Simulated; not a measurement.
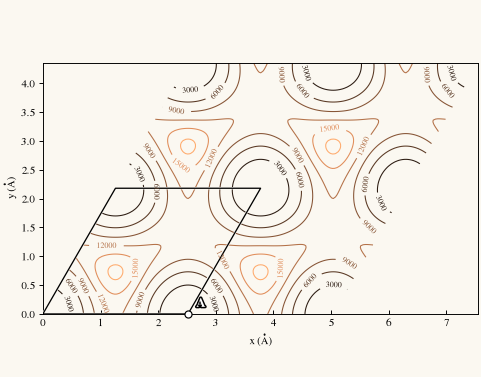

C (Fd-3m, No. 227; 12 atoms in the cell). 
- The crystal above one (1 1 1) plane is slid rigidly over the crystal below it (one fault a cell, nothing relaxed).
- Places are given modulo a cell vector. The map is drawn in real space over the plane of the slide.
- The scan uses a 6 × 6 grid; 10 points were computed and 26 follow by symmetry.
- Energies are in mJ/m², from the lowest grid point.
- Level of theory: DFT r2SCAN, scalar-relativistic, plane waves, PAW. Settings: cutoff 500 eV, k-mesh 10×10×2 in the order of the run's cell vectors, gaussian smearing 0.05 eV, no spin polarisation.

Drawn: contour lines labelled in mJ/m², the outline of one cell of the 2 × 2 shown, the point A. Between grid points the surface is interpolated.

Question: What is the easiest way out of the well at A, and how high is the barrier?

Answer: The easiest path leads from the well at (0/6, 0/6) of the cell vectors to its copy one period on. Its highest point lies about 12000 mJ/m² above the bottom of the first well on the interpolated surface, at about (0.79, 0.61) of the cell vectors. The start is the relaxed structure and all else is held, so a fully relaxed path at this level can only be lower.

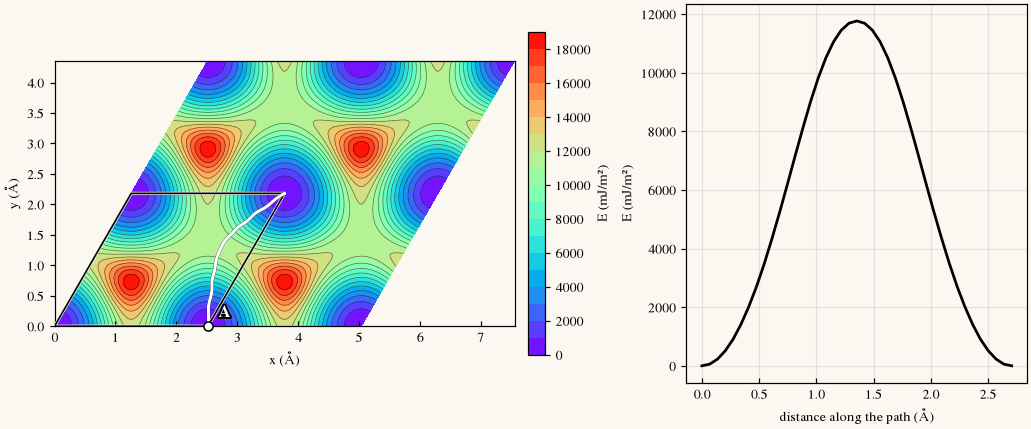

In the figure: filled contours, a line along the lowest path, the outline of one cell of the 2 × 2 shown, the energy along the path at the right. Between grid points the surface is interpolated.
